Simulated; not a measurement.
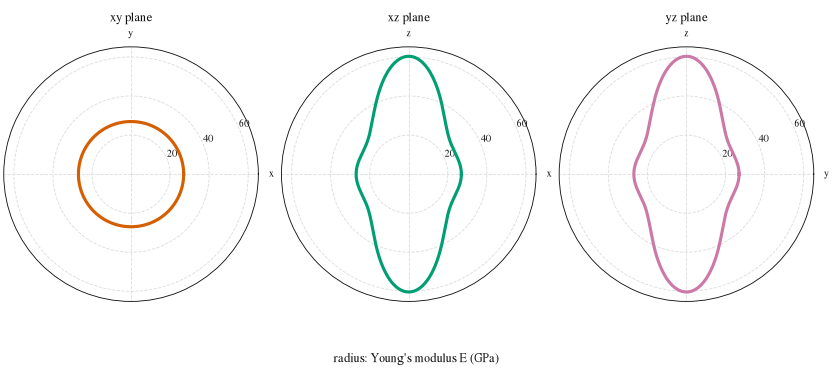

The picture above shows the Young's modulus as a function of direction in the xy, xz and yz planes.

Method: elastic stress-strain coefficients at zero temperature from small strains of the given cell, Voigt order xx yy zz yz xz xy, Cartesian axes of the cell vectors; plane waves with PAW datasets, Γ-centred k mesh. Level: PBEsol, no spin polarisation.

For which of these solids was it computed?
A. TlBi₂, P6/mmm (No. 191), 30.6 Å³/atom, ions relaxed
B. SnSe₂, P-3m1 (No. 164), 25.9 Å³/atom, ions relaxed
C. SnO₂, P4_2/mnm (No. 136), 12.2 Å³/atom, ions relaxed

Answer. A, TlBi₂: E along x, y, z: 26.9, 26.9, 60.3 GPa. The others give: SnO₂, E along x, y, z: 111, 111, 299 GPa; SnSe₂, E along x, y, z: 89.7, 89.7, 15.8 GPa.

For SnSe₂, limits of the calculation: a crossing between the sampled k points may be missed.

For TlBi₂, limits of the calculation: metal sensitive to the k mesh.

Timing: 3 timed runs behind this (PBEsol elastic-constant; inputs of 3 to 6 atoms) took 2.7 to 12 min of wall time each, on 1 to 2 threads of Arm Neoverse V1. The hosts were shared, so the times are rough. The program was a development build.
